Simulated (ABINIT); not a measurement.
**Run report: Pd, geometry relaxation (part 2 of 2)**

Continued. System: Pd (Fm-3m, 1 atom in the cell). Method: Kohn-Sham DFT of a periodic cell, PBE, JTH PAW PBE v2.0, no spin polarisation (ABINIT 10.8.3); cutoff 598.65 eV, 12×12×12 k-mesh, fermi-dirac of 0.05 eV. The structure derives from an entry of the Crystallography Open Database.

Geometry of the input (Å; fractional positions):
```
0.0000  1.9465  1.9465
1.9465  0.0000  1.9465
1.9465  1.9465  0.0000
Pd 0.0000  0.0000  0.0000
```

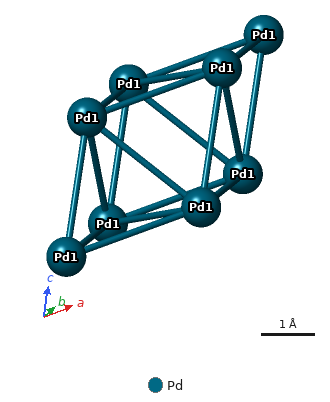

*The geometry at step 2 of the log (ball-and-stick view of the cell of the calculation, seen slightly off an axis; atoms are numbered from 1 in the order of the input).*

Output, continued
```
--- !ResultsGS
iteration_state: {dtset: 1, itime: 2, icycle: 1, }
comment   : Summary of ground state results
lattice_vectors:
- [  0.0000000,   3.7036845,   3.7036845, ]
- [  3.7036845,   0.0000000,   3.7036845, ]
- [  3.7036845,   3.7036845,   0.0000000, ]
lattice_lengths: [   5.23780,    5.23780,    5.23780, ]
lattice_angles: [ 60.000,  60.000,  60.000, ] # degrees, (23, 13, 12)
lattice_volume:   1.0160894E+02
convergence: {deltae: -5.542E-11, res2:  3.764E-11, residm:  6.026E-07, diffor: null, }
etotal    :  -1.28820216E+02
entropy   :   0.00000000E+00
fermie    :   4.16408038E-01
cartesian_stress_tensor: # hartree/bohr^3
- [ -9.11399878E-05,   0.00000000E+00,   0.00000000E+00, ]
- [  0.00000000E+00,  -9.11399878E-05,   0.00000000E+00, ]
- [  0.00000000E+00,   0.00000000E+00,  -9.11399878E-05, ]
pressure_GPa:   2.6814E+00
xred      :
- [  0.0000E+00,   0.0000E+00,   0.0000E+00, Pd]
cartesian_forces: # hartree/bohr
- [ -0.00000000E+00,  -0.00000000E+00,  -0.00000000E+00, ]
force_length_stats: {min:   0.00000000E+00, max:   0.00000000E+00, mean:   0.00000000E+00, }
...

 Integrated electronic density in atomic spheres:
 ------------------------------------------------
 Atom  Sphere_radius  Integrated_density
    1        2.51165         16.91000299

---OUTPUT-----------------------------------------------------------------------

 Cartesian coordinates (xcart) [bohr]
  0.00000000000000E+00  0.00000000000000E+00  0.00000000000000E+00
 Reduced coordinates (xred)
  0.00000000000000E+00  0.00000000000000E+00  0.00000000000000E+00
 Cartesian forces (fcart) [Ha/bohr]; max,rms= 0.00000E+00 0.00000E+00 (free atoms)
 -0.00000000000000E+00 -0.00000000000000E+00 -0.00000000000000E+00
 Gradient of E wrt nuclear positions in reduced coordinates (gred)
  0.00000000000000E+00  0.00000000000000E+00  0.00000000000000E+00
 Scale of Primitive Cell (acell) [bohr]
  5.23780082701068E+00  5.23780082701068E+00  5.23780082701068E+00
 Real space primitive translations (rprimd) [bohr]
  0.00000000000000E+00  3.70368448328376E+00  3.70368448328376E+00
  3.70368448328376E+00  0.00000000000000E+00  3.70368448328376E+00
  3.70368448328376E+00  3.70368448328376E+00  0.00000000000000E+00
 Unitary Cell Volume (ucvol) [Bohr^3]=  1.01608944931224E+02
 Angles (23,13,12)= [degrees]
  6.00000000000000E+01  6.00000000000000E+01  6.00000000000000E+01
 Lengths [Bohr]
  5.23780082701068E+00  5.23780082701068E+00  5.23780082701068E+00
 Stress tensor in cartesian coordinates (strten) [Ha/bohr^3]
 -9.11399877699809E-05  0.00000000000000E+00  0.00000000000000E+00
  0.00000000000000E+00 -9.11399877699254E-05  0.00000000000000E+00
  0.00000000000000E+00  0.00000000000000E+00 -9.11399877699115E-05
 Total energy (etotal) [Ha]= -1.28820215591510E+02

 Difference of energy with previous step (new-old):
           Absolute (Ha)=-3.28909E-04
           Relative     =-2.55324E-06

--- Iteration: ( 3/60) Internal Cycle: (1/1)
--------------------------------------------------------------------------------

---SELF-CONSISTENT-FIELD CONVERGENCE--------------------------------------------

--- !BeginCycle
iteration_state: {dtset: 1, itime: 3, icycle: 1, }
solver: {iscf: 17, nstep: 100, nline: 4, wfoptalg: 10, }
tolerances: {tolvrs: 1.00E-09, }
...

     iter   Etot(hartree)      deltaE(h)  residm     nres2
 ETOT  1  -128.82064271049    -1.288E+02 8.849E-03 7.773E-01
 ETOT  2  -128.82092724878    -2.845E-04 4.629E-05 3.165E-01
 ETOT  3  -128.82023067433     6.966E-04 1.084E-03 1.672E-02
 ETOT  4  -128.82028380522    -5.313E-05 3.079E-05 3.865E-03
 ETOT  5  -128.82028495815    -1.153E-06 2.054E-06 5.795E-04
 ETOT  6  -128.82028465401     3.041E-07 9.450E-07 8.693E-05
 ETOT  7  -128.82028481398    -1.600E-07 7.162E-07 3.270E-05
 ETOT  8  -128.82028481573    -1.756E-09 1.468E-06 5.233E-06
 ETOT  9  -128.82028482136    -5.624E-09 9.876E-07 3.422E-06
 ETOT 10  -128.82028481919     2.169E-09 2.040E-07 1.161E-07
 ETOT 11  -128.82028481951    -3.202E-10 2.574E-07 9.788E-09
 ETOT 12  -128.82028481951     3.268E-12 6.160E-08 4.427E-10

 At SCF step   12       nres2   =  4.43E-10 < tolvrs=  1.00E-09 =>converged.

 Cartesian components of stress tensor (hartree/bohr^3)
  sigma(1 1)= -7.95740615E-06  sigma(3 2)=  0.00000000E+00
  sigma(2 2)= -7.95740615E-06  sigma(3 1)=  0.00000000E+00
  sigma(3 3)= -7.95740615E-06  sigma(2 1)=  0.00000000E+00

--- !ResultsGS
iteration_state: {dtset: 1, itime: 3, icycle: 1, }
comment   : Summary of ground state results
lattice_vectors:
- [  0.0000000,   3.7209471,   3.7209471, ]
- [  3.7209471,   0.0000000,   3.7209471, ]
- [  3.7209471,   3.7209471,   0.0000000, ]
lattice_lengths: [   5.26221,    5.26221,    5.26221, ]
lattice_angles: [ 60.000,  60.000,  60.000, ] # degrees, (23, 13, 12)
lattice_volume:   1.0303636E+02
convergence: {deltae:  3.268E-12, res2:  4.427E-10, residm:  6.160E-08, diffor: null, }
etotal    :  -1.28820285E+02
entropy   :   0.00000000E+00
fermie    :   4.07107370E-01
cartesian_stress_tensor: # hartree/bohr^3
- [ -7.95740615E-06,   0.00000000E+00,   0.00000000E+00, ]
- [  0.00000000E+00,  -7.95740615E-06,   0.00000000E+00, ]
- [  0.00000000E+00,   0.00000000E+00,  -7.95740615E-06, ]
pressure_GPa:   2.3411E-01
xred      :
- [  0.0000E+00,   0.0000E+00,   0.0000E+00, Pd]
cartesian_forces: # hartree/bohr
- [ -0.00000000E+00,  -0.00000000E+00,  -0.00000000E+00, ]
force_length_stats: {min:   0.00000000E+00, max:   0.00000000E+00, mean:   0.00000000E+00, }
...

 Integrated electronic density in atomic spheres:
 ------------------------------------------------
 Atom  Sphere_radius  Integrated_density
    1        2.51165         16.87591742

---OUTPUT-----------------------------------------------------------------------

 Cartesian coordinates (xcart) [bohr]
  0.00000000000000E+00  0.00000000000000E+00  0.00000000000000E+00
 Reduced coordinates (xred)
  0.00000000000000E+00  0.00000000000000E+00  0.00000000000000E+00
 Cartesian forces (fcart) [Ha/bohr]; max,rms= 0.00000E+00 0.00000E+00 (free atoms)
 -0.00000000000000E+00 -0.00000000000000E+00 -0.00000000000000E+00
 Gradient of E wrt nuclear positions in reduced coordinates (gred)
  0.00000000000000E+00  0.00000000000000E+00  0.00000000000000E+00
 Scale of Primitive Cell (acell) [bohr]
  5.26221387259171E+00  5.26221387259170E+00  5.26221387259170E+00
 Real space primitive translations (rprimd) [bohr]
  0.00000000000000E+00  3.72094711336352E+00  3.72094711336352E+00
  3.72094711336352E+00  0.00000000000000E+00  3.72094711336352E+00
  3.72094711336352E+00  3.72094711336352E+00  0.00000000000000E+00
 Unitary Cell Volume (ucvol) [Bohr^3]=  1.03036355224687E+02
 Angles (23,13,12)= [degrees]
  6.00000000000000E+01  6.00000000000000E+01  6.00000000000000E+01
 Lengths [Bohr]
  5.26221387259171E+00  5.26221387259170E+00  5.26221387259170E+00
 Stress tensor in cartesian coordinates (strten) [Ha/bohr^3]
 -7.95740614759066E-06  0.00000000000000E+00  0.00000000000000E+00
  0.00000000000000E+00 -7.95740614763230E-06  0.00000000000000E+00
  0.00000000000000E+00  0.00000000000000E+00 -7.95740614763230E-06
 Total energy (etotal) [Ha]= -1.28820284819506E+02

 Difference of energy with previous step (new-old):
           Absolute (Ha)=-6.92280E-05
           Relative     =-5.37400E-07

--- Iteration: ( 4/60) Internal Cycle: (1/1)
--------------------------------------------------------------------------------

---SELF-CONSISTENT-FIELD CONVERGENCE--------------------------------------------

--- !BeginCycle
iteration_state: {dtset: 1, itime: 4, icycle: 1, }
solver: {iscf: 17, nstep: 100, nline: 4, wfoptalg: 10, }
tolerances: {tolvrs: 1.00E-09, }
...

     iter   Etot(hartree)      deltaE(h)  residm     nres2
 ETOT  1  -128.82028856294    -1.288E+02 1.774E-04 7.131E-03
 ETOT  2  -128.82029103320    -2.470E-06 3.066E-06 2.793E-03
 ETOT  3  -128.82028492453     6.109E-06 9.837E-06 1.640E-04
 ETOT  4  -128.82028537015    -4.456E-07 3.038E-07 3.551E-05
 ETOT  5  -128.82028538065    -1.050E-08 1.268E-07 5.199E-06
 ETOT  6  -128.82028537842     2.236E-09 6.392E-08 9.044E-07
 ETOT  7  -128.82028537985    -1.433E-09 4.259E-08 2.944E-07
 ETOT  8  -128.82028537992    -7.202E-11 1.958E-08 5.274E-08
 ETOT  9  -128.82028537997    -4.951E-11 2.592E-08 2.931E-08
 ETOT 10  -128.82028537995     1.745E-11 1.012E-08 3.422E-11

 At SCF step   10       nres2   =  3.42E-11 < tolvrs=  1.00E-09 =>converged.

 Cartesian components of stress tensor (hartree/bohr^3)
  sigma(1 1)= -9.86816779E-08  sigma(3 2)=  0.00000000E+00
  sigma(2 2)= -9.86816780E-08  sigma(3 1)=  0.00000000E+00
  sigma(3 3)= -9.86816780E-08  sigma(2 1)=  0.00000000E+00

--- !ResultsGS
iteration_state: {dtset: 1, itime: 4, icycle: 1, }
comment   : Summary of ground state results
lattice_vectors:
- [  0.0000000,   3.7226239,   3.7226239, ]
- [  3.7226239,   0.0000000,   3.7226239, ]
- [  3.7226239,   3.7226239,   0.0000000, ]
lattice_lengths: [   5.26459,    5.26459,    5.26459, ]
lattice_angles: [ 60.000,  60.000,  60.000, ] # degrees, (23, 13, 12)
lattice_volume:   1.0317572E+02
convergence: {deltae:  1.745E-11, res2:  3.422E-11, residm:  1.012E-08, diffor: null, }
etotal    :  -1.28820285E+02
entropy   :   0.00000000E+00
fermie    :   4.06213276E-01
cartesian_stress_tensor: # hartree/bohr^3
- [ -9.86816779E-08,   0.00000000E+00,   0.00000000E+00, ]
- [  0.00000000E+00,  -9.86816780E-08,   0.00000000E+00, ]
- [  0.00000000E+00,   0.00000000E+00,  -9.86816780E-08, ]
pressure_GPa:   2.9033E-03
xred      :
- [  0.0000E+00,   0.0000E+00,   0.0000E+00, Pd]
cartesian_forces: # hartree/bohr
- [ -0.00000000E+00,  -0.00000000E+00,  -0.00000000E+00, ]
force_length_stats: {min:   0.00000000E+00, max:   0.00000000E+00, mean:   0.00000000E+00, }
...

 Integrated electronic density in atomic spheres:
 ------------------------------------------------
 Atom  Sphere_radius  Integrated_density
    1        2.51165         16.85766457

---OUTPUT-----------------------------------------------------------------------

 Cartesian coordinates (xcart) [bohr]
  0.00000000000000E+00  0.00000000000000E+00  0.00000000000000E+00
 Reduced coordinates (xred)
  0.00000000000000E+00  0.00000000000000E+00  0.00000000000000E+00
 Cartesian forces (fcart) [Ha/bohr]; max,rms= 0.00000E+00 0.00000E+00 (free atoms)
 -0.00000000000000E+00 -0.00000000000000E+00 -0.00000000000000E+00
 Gradient of E wrt nuclear positions in reduced coordinates (gred)
  0.00000000000000E+00  0.00000000000000E+00  0.00000000000000E+00
 Scale of Primitive Cell (acell) [bohr]
  5.26458526630548E+00  5.26458526630547E+00  5.26458526630547E+00
 Real space primitive translations (rprimd) [bohr]
  0.00000000000000E+00  3.72262394193939E+00  3.72262394193939E+00
  3.72262394193939E+00  0.00000000000000E+00  3.72262394193939E+00
  3.72262394193939E+00  3.72262394193939E+00  0.00000000000000E+00
 Unitary Cell Volume (ucvol) [Bohr^3]=  1.03175716659728E+02
 Angles (23,13,12)= [degrees]
  6.00000000000000E+01  6.00000000000000E+01  6.00000000000000E+01
 Lengths [Bohr]
  5.26458526630547E+00  5.26458526630547E+00  5.26458526630547E+00
 Stress tensor in cartesian coordinates (strten) [Ha/bohr^3]
 -9.86816779124933E-08  0.00000000000000E+00  0.00000000000000E+00
  0.00000000000000E+00 -9.86816780096378E-08  0.00000000000000E+00
  0.00000000000000E+00  0.00000000000000E+00 -9.86816780096378E-08
 Total energy (etotal) [Ha]= -1.28820285379954E+02

 Difference of energy with previous step (new-old):
           Absolute (Ha)=-5.60448E-07
           Relative     =-4.35062E-09

 At Broyd/MD step   4, gradients are converged :
  max grad (force/stress) = 9.8682E-06 < tolmxf= 5.0000E-04 ha/bohr (free atoms)

================================================================================

 ----iterations are completed or convergence reached----

 Mean square residual over all n,k,spin=   20.193E-12; max=  10.122E-09
 reduced coordinates (array xred) for    1 atoms
       0.000000000000      0.000000000000      0.000000000000
 rms dE/dt=  0.0000E+00; max dE/dt=  0.0000E+00; dE/dt below (all hartree)
    1       0.000000000000      0.000000000000      0.000000000000

 cartesian coordinates (angstrom) at end:
    1      0.00000000000000     0.00000000000000     0.00000000000000

 cartesian forces (hartree/bohr) at end:
    1     -0.00000000000000    -0.00000000000000    -0.00000000000000
 frms,max,avg= 0.0000000E+00 0.0000000E+00   0.000E+00  0.000E+00  0.000E+00 h/b

 cartesian forces (eV/Angstrom) at end:
    1     -0.00000000000000    -0.00000000000000    -0.00000000000000
 frms,max,avg= 0.0000000E+00 0.0000000E+00   0.000E+00  0.000E+00  0.000E+00 e/A
 length scales=  5.264585266305  5.264585266305  5.264585266305 bohr
              =  2.785898545895  2.785898545895  2.785898545895 angstroms
 Fermi (or HOMO) energy (eV) =  11.05363   Average Vxc (eV)= -12.36553
 Eigenvalues (   eV  ) for nkpt=  72  k points:
 kpt#   1, nband= 13, wtk=  0.00058, kpt=  0.0000  0.0000  0.0000 (reduced coord)
 -72.97612  -38.50271  -38.50271  -38.50271    4.16521    8.38691    8.38691    8.38691
   9.91080    9.91080   28.15284   32.74751   32.74751
 prteigrs : prtvol=0 or 1, do not print more k-points.

--- !EnergyTerms
iteration_state     : {dtset: 1, itime: 4, icycle: 1, }
comment             : Components of total free energy in Hartree
kinetic             :  1.32614355411624E+01
hartree             :  1.49961422232356E+01
xc                  : -4.27339718588347E+00
Ewald energy        : -9.97613064858073E+01
psp_core            :  7.94424154197256E+00
local_psp           : -5.11374586595940E+01
PAW spherical_terms : -9.84919899639593E+00
internal            : -1.28819542021310E+02
'-kT*entropy'       : -7.46883423513122E-04
total_energy        : -1.28820288904734E+02
total_energy_eV     : -3.50537863770557E+03
...

--- !EnergyTermsDC
iteration_state     : {dtset: 1, itime: 4, icycle: 1, }
comment             : '"Double-counting" decomposition of free energy'
band_energy         : -1.07223432892075E+01
Ewald energy        : -9.97613064858073E+01
psp_core            :  7.94424154197256E+00
xc_dc               : -1.43480484154741E+01
PAW spherical_terms : -1.19320818480145E+01
internal            : -1.28819538496531E+02
'-kT*entropy'       : -7.46883423513122E-04
total_energy_dc     : -1.28820285379954E+02
total_energy_dc_eV  : -3.50537854179144E+03
...

--- !EnergyTermsWithPAWCore
iteration_state     : {dtset: 1, itime: 4, icycle: 1, }
comment             : 'Components of total free energy, including PAW core contributions'
Total energy        : -5.04602784940417E+03
Total energy DC     : -5.04602784587939E+03
Total energy (eV)   : -1.37309412818114E+05
Total energy DC (eV): -1.37309412722200E+05
...

 Cartesian components of stress tensor (hartree/bohr^3)
  sigma(1 1)= -9.86816779E-08  sigma(3 2)=  0.00000000E+00
  sigma(2 2)= -9.86816780E-08  sigma(3 1)=  0.00000000E+00
  sigma(3 3)= -9.86816780E-08  sigma(2 1)=  0.00000000E+00

-Cartesian components of stress tensor (GPa)         [Pressure=  2.9033E-03 GPa]
- sigma(1 1)= -2.90331520E-03  sigma(3 2)=  0.00000000E+00
- sigma(2 2)= -2.90331520E-03  sigma(3 1)=  0.00000000E+00
- sigma(3 3)= -2.90331520E-03  sigma(2 1)=  0.00000000E+00

== END DATASET(S) ==============================================================
================================================================================

 -outvars: echo values of variables after computation  --------
            acell      5.2645852663E+00  5.2645852663E+00  5.2645852663E+00 Bohr
           etotal     -1.2882028538E+02
            fcart     -0.0000000000E+00 -0.0000000000E+00 -0.0000000000E+00
            rprim      0.0000000000E+00  7.0710678119E-01  7.0710678119E-01
                       7.0710678119E-01  0.0000000000E+00  7.0710678119E-01
                       7.0710678119E-01  7.0710678119E-01  0.0000000000E+00
           strten     -9.8681677912E-08 -9.8681678010E-08 -9.8681678010E-08
                       0.0000000000E+00  0.0000000000E+00  0.0000000000E+00
 Calculation completed.
```

Trajectory as extended XYZ (Å, eV, eV/Å), 4 frames, from step=0 to step=3
```
1
Lattice="0.0000 1.9465 1.9465 1.9465 0.0000 1.9465 1.9465 1.9465 0.0000" Properties=species:S:1:pos:R:3:forces:R:3 step=0 energy=-3505.36769
Pd    0.0000    0.0000    0.0000    0.0000   0.0000   0.0000
1
Lattice="0.0000 1.9599 1.9599 1.9599 0.0000 1.9599 1.9599 1.9599 0.0000" Properties=species:S:1:pos:R:3:forces:R:3 step=1 energy=-3505.37664
Pd    0.0000    0.0000    0.0000    0.0000   0.0000   0.0000
1
Lattice="0.0000 1.9690 1.9690 1.9690 0.0000 1.9690 1.9690 1.9690 0.0000" Properties=species:S:1:pos:R:3:forces:R:3 step=2 energy=-3505.37853
Pd    0.0000    0.0000    0.0000    0.0000   0.0000   0.0000
1
Lattice="0.0000 1.9699 1.9699 1.9699 0.0000 1.9699 1.9699 1.9699 0.0000" Properties=species:S:1:pos:R:3:forces:R:3 step=3 energy=-3505.37854
Pd    0.0000    0.0000    0.0000    0.0000   0.0000   0.0000
```

Results in brief

- outcome: converged
- space group (tolerance 0.01 Å): Fm-3m (225)
- electrons treated: 18
- free energy: −3505.3785 eV
- Fermi energy: 11.054 eV
- gap on the k-point mesh: none (metallic)
- pressure: 0.00 GPa
- final volume: 15.29 Å³
- largest force (length of the vector) at the end: under 0.001 eV/Å
- final cell: a = 2.786 Å, b = 2.786 Å, c = 2.786 Å, α = 60.00°, β = 60.00°, γ = 60.00°
- hardware: 1 thread of Arm Neoverse V1, 24 GiB of memory available, shared host
